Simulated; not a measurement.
System: interstitial (added O) in ZnS.

The given structure:
```xyz
4
Lattice="3.8441 0.0000 0.0000 -1.9220 3.3291 0.0000 0.0000 0.0000 6.3046" Properties=species:S:1:pos:R:3 pbc="T T T"
Zn    0.0000    2.2194    0.0019
Zn    1.9221    1.1097    3.1542
S     0.0000    2.2194    2.3623
S     1.9221    1.1097    5.5146
```

Method: charge states of a point defect in a periodic supercell, each relaxed, energies over the elements' standard states with the Fermi level at the host's valence band top, point-charge and potential alignment terms added, no band filling term, levels over that top; plane waves with PAW datasets; energies extrapolated to zero smearing. Level: PBE, no spin polarisation.

- host atoms in supercell: 48
- wave cutoff: 420 eV
- k mesh: 2×2×2
- occupations: Gaussian
- smearing width: 0.01 eV
- k shift: (0.5, 0.5, 0.5) (mesh steps)
- start displacement: 0 Å
- defect kind: interstitial
- added element: O
- defect place: (0, 0, 0.4286) (fraction of the host cell vector)
- host gap: 2.081 eV
- static dielectric xx yy zz: (9, 9, 9.61)

What does the calculation give for the formation energy of each charge state against the Fermi level?

The stable charge changes at 0.65 eV (0/−2) above the valence band top. Of the charges run, the lowest is 0 at the valence band top, −2 at mid-gap and −2 at the conduction band bottom, 2.08 eV higher. With the Fermi level at mid-gap the formation energy is 1.7 eV against the elements' standard states.

```tsv
charge	formation energy with the Fermi level at the valence band top (eV)
0	2.51
-2	3.81
```

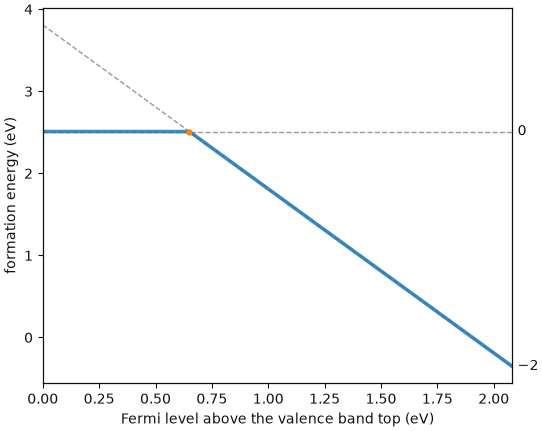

The thick line follows the lowest charge state; the axis spans the host's computed gap.

Note: a crossing between the sampled k points may be missed; charged cell in a neutralising background; coarse k mesh; small supercell; symmetry that the supercell leaves at the site kept.

Wall-clock times: PBE single point (48 atoms), 40 s; PBE relaxation (2 runs, 49 atoms), 4.4 to 5.3 min each. They ran on 4 threads of Arm Neoverse V1. Launch command: `dft run input.yaml --threads 4 --pin off --max-ram 6144MiB --backend cpu --events-out ev --progress --plain --runs-dir out`. This isn't a like-for-like benchmark. The machines were shared, so the times are rough. The program was a development build.
